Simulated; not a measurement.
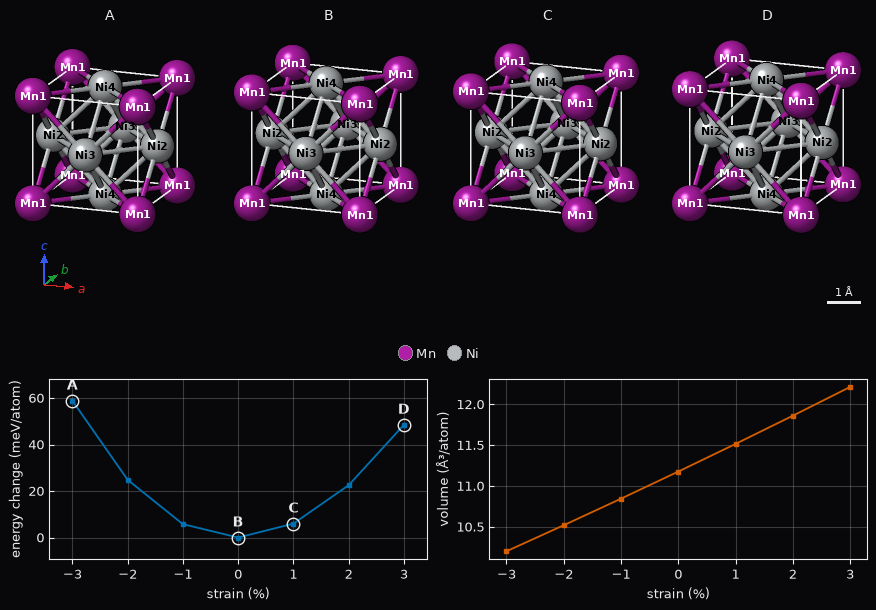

Members of a series of calculations on crystalline MnNi3 (set up in Pm-3m), marked on the first curve. A ball-and-stick model of the cell of the calculation, seen slightly off an axis.

Level of theory: DFT r2SCAN, scalar-relativistic, plane waves, PAW. (plane-wave cutoff 500 eV; k-point mesh 14 × 14 × 14; occupations gaussian; smearing width 0.1 eV; collinear spin)

### Describe the series.

Equal strain along all axes, cell held, atoms relaxed. A (strain −3.0 %): energy change 58.9 meV/atom, volume 10.20 Å³ per atom. B (strain 0.0 %): energy change 0.0 meV/atom, volume 11.18 Å³ per atom. C (strain 1.0 %): energy change 6.0 meV/atom, volume 11.51 Å³ per atom. D (strain 3.0 %): energy change 48.5 meV/atom, volume 12.21 Å³ per atom. The rest compares A with D. Cell: a = b = c 3.443 → 3.656 Å (+6.2 %). Volume +19.7 %. Some distances before and after: Mn–Ni 2.434 → 2.585 Å, Ni–Ni 2.434 → 2.585 Å.

Timing: 7 of the runs behind this (r2SCAN single point; inputs of 4 atoms) took 2.4 to 3.2 min of wall time each (median 3 min), on one thread of Arm Neoverse V1. The hosts were shared, so the times are rough. The program was a development build.
